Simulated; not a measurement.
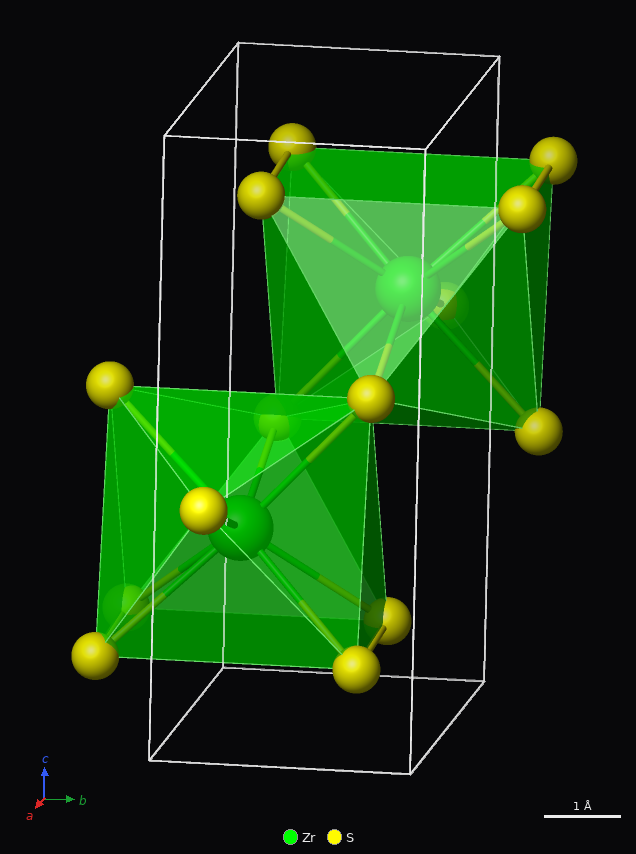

The image is a polyhedral drawing of a crystal, viewed slightly off an axis. Lines trace the edges of the conventional unit cell. Some atoms of the next cells are drawn as well.

ZrS₃, space group P2_1/m (No. 11), a = 4.91 Å, b = 3.53 Å, c = 8.36 Å, α = 90.00°, β = 97.08°, γ = 90.00°.

The numbers come from DFT r2SCAN, scalar-relativistic, plane waves, PAW, using a kinetic-energy cutoff of 500 eV, k-points about 0.22 Å⁻¹ apart, Gaussian smearing of 0.02 eV, no spin polarisation.

**What is the band gap, if any?**

A semiconductor at this level, with a gap of 1.01 eV on the k-mesh (the true edges may lie between mesh points, so the gap can be somewhat smaller).

Starting structure: a structure listed in the Materials Project. It was relaxed with DFT r2SCAN, scalar-relativistic, plane waves, PAW under a constraint or pressure on the cell, so some stress remains.

At this level of theory the run's own cell isn't at rest (compressed, at 12 GPa), so its distances can differ from those at equilibrium, the more so the softer the solid.

Run time: a run of the calculation behind this (8 atoms in its input) took 2.3 min of wall time on 2 threads of Intel Xeon 6975P-C (Granite Rapids), with a peak memory of 0.95 GiB. The host was shared with other jobs. The program was a development build.
